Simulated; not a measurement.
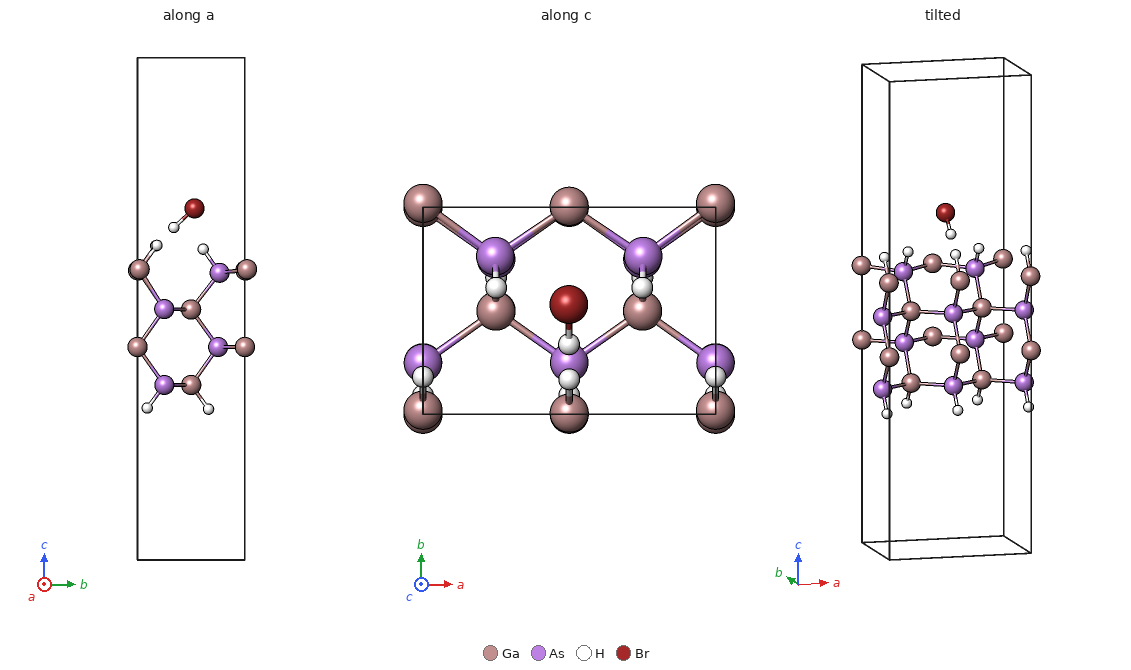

Shown here is a ball-and-stick view of the crystal, taken along the a axis, along the c axis and slightly off an axis. Atoms at the boundary of the simulation cell (the box) are drawn once for each face, edge or corner they touch.

Summary of the structure:

Chemical formula Ga8As8H9Br. One cell contains 8 Ga, 8 As, 9 H, 1 Br, 26 atoms in all. Br is coordinated by one H.

It goes back to a structure based on an entry of the Crystallography Open Database, from which, or from its relaxed cell, a slab was cut and an adsorbate added. The atoms were relaxed in a fixed cell with the program, DFT PBE+D3(BJ), scalar-relativistic, plane waves, PAW, but for eight held in place.

Cost: the PBE+D3(BJ) relaxation behind this (26 atoms in its input) needed 10 min on 4 threads of Intel Xeon 6975P-C (Granite Rapids), with a peak memory of 2.9 GiB. The host was shared with other jobs. The program was a development build.
